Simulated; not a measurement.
# PbSe: 6 runs along one coordinate

System: PbSe (I4mm, 2 atoms in the cell).
Method: DFT LDA, scalar-relativistic, plane waves, PAW, no spin polarisation.

The 6 runs differ only in the geometry, by a shift of atoms along one path in a fixed cell. The shift s is measured from run 4: Se2 moves along the Cartesian direction (0.00, 0.00, −1.00). The structure derives from an entry of the Crystallography Open Database.

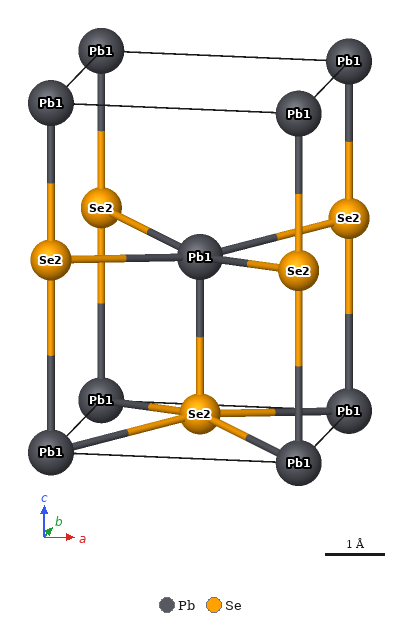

Figure 1. The structure of run 4 (ball-and-stick view of the cell 2 times as large as that of the calculation, set on its symmetry axes, seen slightly off an axis; atoms are numbered from 1 in the order of the input).

### Input of run 4
```yaml
crystal:
  lattice:
    - [0.0, 3.06215, 3.06215]
    - [3.06215, 0.0, 3.06215]
    - [3.06215, 3.06215, 0.0]
  atoms:
    - { symbol: Pb, position: [0.0, 0.0, 0.0] }
    - { symbol: Se, position: [0.4489737603, 0.4489737603, 0.5510262397] }
basis:
  ecutwfc: 420
kpoints:
  mp_grid: { grid: [10, 10, 10] }
hamiltonian:
  xc: lda
scf:
  occupations: { method: gaussian, width: 0.03 }
output:
  forces: true
  stress: true
  eigenvalues: true
```

Run 2 differs from it as follows:
```diff
-    - { symbol: Se, position: [0.4489737603, 0.4489737603, 0.5510262397] }
+    - { symbol: Se, position: [0.5408209918, 0.5408209918, 0.4591790082] }
```

### Results, with one run withheld

| run | shift s of Se2 (Å) | free energy per atom, from the lowest run given (meV) | pressure (GPa) | gap on the mesh (eV) | force along the path (eV/Å) |
| --- | --- | --- | --- | --- | --- |
| 1 | −0.8125 | 109.25 | 2.01 | 1.24 | 1.612 |
| 2 | −0.5625 | ? | ? | ? | ? |
| 3 | −0.1875 | 0.00 | −1.97 | 0.42 | −0.052 |
| 4 | 0.0000 | 19.66 | −0.73 | 0.96 | −0.459 |
| 5 | 0.0625 | 38.16 | −0.02 | 1.05 | −0.740 |
| 6 | 0.1250 | 66.91 | 0.89 | 1.14 | −1.118 |

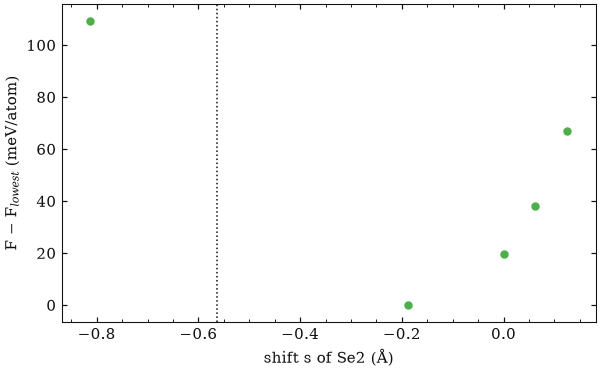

Figure 2. Free energy per atom of the runs given; the dotted line marks run 2.

Fit the runs given and predict run 2.

A cubic polynomial in the coordinate, fitted to the 5 runs given, misses them by at most 0.70 meV per atom. With x = s + 0.1625, it reads F = −0.31945 + 0.27383 x + 640.75 x² + 586.14 x³ (meV per atom). At run 2 it gives 64.58 meV per atom, and the run itself gives 8.62. The slope of the fit gives a force −dF/ds of 0.462 eV/Å along the path (summed over the atoms that move), and the printed forces give 0.260 eV/Å. The fit has its minimum at s = −0.1627 Å. The gap on the mesh lies between 0.42 eV (run 3) and 1.24 eV (run 1); run 2 has 0.77 eV. These are gaps of this functional on this mesh, which can miss the band edges; they aren't the measured gap.

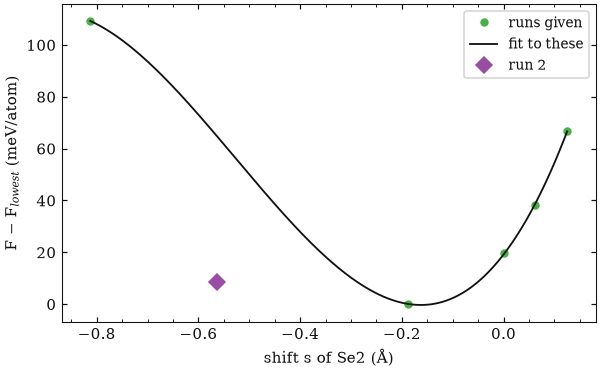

Figure 3. The fit and the withheld run.

### Output, shortened to warnings, some set-up lines, iterations and results (run 2)
```
Basis set: ecut = 420 eV, 1139 PW (Γ)
Symmetry: 8 space group operations
k-points: 102 of 1000 (time reversal used)
Initial density: superposition of atomic densities (neutral atoms: chi_scale 0, normalization atom), corrected by the library's trained network
[...]
SCF iter   1: F=—  HF=-16986.625103 eV  |F-HF|=—  |Δ(HF+E_count)|=         —  Δρ=4.29e-3  dr2=8.71e-3  ethr=1.77e-3  ⟨swp⟩=6.1  Hψ=9547  notcnv=0
SCF iter   2: F=—  HF=-16986.621307 eV  |F-HF|=—  |Δ(HF+E_count)|=   3.80e-3  Δρ=2.10e-3  dr2=1.36e-3  ethr=2.90e-5  ⟨swp⟩=2.6  Hψ=3935  notcnv=0
SCF iter   3: F=—  HF=-16986.620999 eV  |F-HF|=—  |Δ(HF+E_count)|=   3.08e-4  Δρ=6.38e-4  dr2=3.23e-4  ethr=4.53e-6  ⟨swp⟩=2.0  Hψ=3215  notcnv=0
SCF iter   4: F=—  HF=-16986.620898 eV  |F-HF|=—  |Δ(HF+E_count)|=   1.01e-4  Δρ=1.78e-4  dr2=8.00e-6  ethr=1.08e-6  ⟨swp⟩=2.0  Hψ=3428  notcnv=0
SCF iter   5: F=—  HF=-16986.620896 eV  |F-HF|=—  |Δ(HF+E_count)|=   2.35e-6  Δρ=2.99e-5  dr2=6.84e-7  ethr=2.67e-8  ⟨swp⟩=2.0  Hψ=3468  notcnv=0
SCF iter   6: F=-16986.620895 eV  HF=-16986.620895 eV  |F-HF|=1.38e-8  |Δ(HF+E_count)|=   3.40e-7  Δρ=8.17e-6  dr2=3.11e-8  ethr=3.33e-10  ⟨swp⟩=6.1  Hψ=9263  notcnv=0
SCF 1 converged in 6 iterations: F = -16986.620895 eV  dr2 = 3.11e-8
SCF converged after 6 iterations
Free energy (F): -16986.620895 eV
Harris-Foulkes:  -16986.620895 eV  (|F-HF|=1.38e-8)
Internal energy: -16986.620895 eV  (E = F + TS)
E sigma→0 (E₀):  -16986.620895 eV
Fermi energy:    8.752909 eV
--- Per-component energies (eV) ---
  E_band       = -437.526605
  E_kinetic    = 407.457783
  E_local      = -3557.320593  (includes V_loc(G=0)·N_el)
  E_nonlocal   = -235.237947
  E_hartree    = 1650.081216
  E_xc         = -323.417390
  E_vxc        = -232.761720  (∫ρ·V_xc dr)
  E_paw        = -11927.600184  (= ΣΔE_a)
  E_vpaw       = -119.833888  (= ΣTr[D̂ρ^β])
  E_aug_tail   = -0.000575  (compensation charges beyond the density's cutoff)
  E_ewald      = -3002.722854
  E_core_change = 2.139649  (= ΣΔE_core)
  E_smearing   = -0.000000  (= −TS)
  E_closure    = 0.000000  (closes the sum)
  Σ components = -16986.620895   (vs F -16986.620895, Δ=0.00e0)
--- Forces (eV/Å), atoms counted from 1 ---
  atom   1  Pb    -0.00000000     0.00000000     0.26005713
  atom   2  Se     0.00000000     0.00000000    -0.26005400
  max |Σ_I F_I| component: 3.13e-6 eV/Å
--- Stress (GPa, compression-positive) ---
       -2.113332       0.000000       0.000000
        0.000000      -2.113332       0.000000
        0.000000       0.000000       0.389574
  P = ⅓ Tr σ = -1.2790 GPa (-12.790 kbar)
```

Notes: Spin–orbit coupling is left out, which matters for Pb.

Cost: 6 timed runs behind this (LDA single point; inputs of 2 atoms) took 11 to 12 s of wall time each (median 11 s), on one thread (processor not recorded). The program was a development build.
